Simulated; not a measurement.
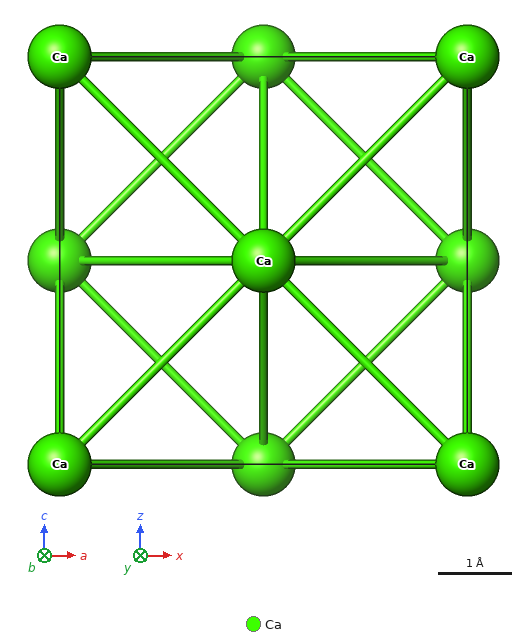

Crystalline Ca (Fm-3m): the cell is strained along x alone, with the atoms kept at their fractional coordinates. x, y and z are the Cartesian axes of the input. The picture shows the reference cell. The picture is a ball-and-stick view of the conventional cell (4 times the calculation's cell), seen along the b axis. Lengths and directions refer to the drawn axes.

All numbers below come from DFT PBE, scalar-relativistic, plane waves, PAW. Settings: plane-wave cutoff 420 eV; k-point mesh 14 × 14 × 14; occupations gaussian; smearing width 0.15 eV; no spin polarisation. Energies (free energies at the smearing named) are counted from the cell as listed in its source, which wasn't relaxed.

```
Ca
1.0
     0.00000    2.79420    2.79420
     2.79420    0.00000    2.79420
     2.79420    2.79420    0.00000
Ca
1
Direct
  0.00000 0.00000 0.00000
```

Give the energy at each point (the strain: −0.060, −0.045, −0.030, 0.000, 0.015, 0.045, 0.060).

| strain | energy change (meV/atom) |
| --- | --- |
| −0.060 | 1.3 |
| −0.045 | −1.0 |
| −0.030 | −2.0 |
| 0.000 | 0.0 |
| 0.015 | 2.9 |
| 0.045 | 12.3 |
| 0.060 | 18.9 |

The lowest computed point lies at the strain −0.03 (−2.0 meV/atom). At the ends of the scan the energy is 1.3 meV/atom (−0.06) and 18.9 meV/atom (0.06). The distortion takes the space group from Fm-3m to I4/mmm. At the strain −0.06 the cell of the drawing goes a 5.588 → 5.253 Å.

Time and hardware: 7 of the runs behind this (PBE single point) took 2.2 to 6.2 s of wall time each (median 5.1 s), on one thread of Arm Neoverse V1 (where recorded). Some hosts were shared, and the program was a development build.
